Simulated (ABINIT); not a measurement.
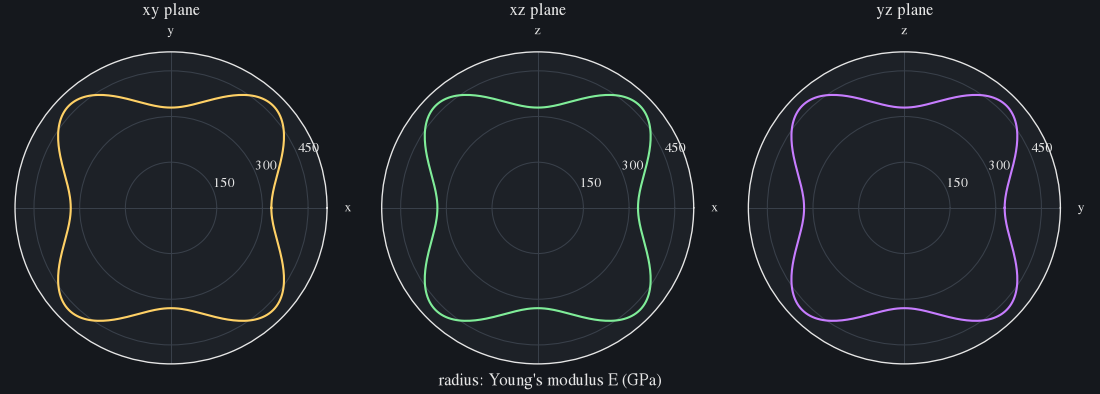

The picture above shows the Young's modulus as a function of direction in the xy, xz and yz planes.

Calculation (ABINIT 10.8.3): plane-wave DFT, no spin polarisation; elastic constants in Voigt order on the axes of the given cell. Level: LDA.

For which of these solids was it computed?
A. SiC, F-43m (No. 216), 10.1 Å³/atom
B. C, Fd-3m (No. 227), 5.5 Å³/atom
C. AlN, F-43m (No. 216), 10.2 Å³/atom

A, SiC: E along x, y, z: 329, 329, 329 GPa. The others give: AlN, E along x, y, z: 185, 185, 185 GPa; C, E along x, y, z: 1070, 1070, 1070 GPa.

Timing: 3 timed runs behind this (LDA elastic-constant; inputs of 2 atoms) took 4.8 to 8.7 min of wall time each, on one thread of various Arm Neoverse and Intel Xeon processors. The hosts were shared with other jobs, which can slow a run.
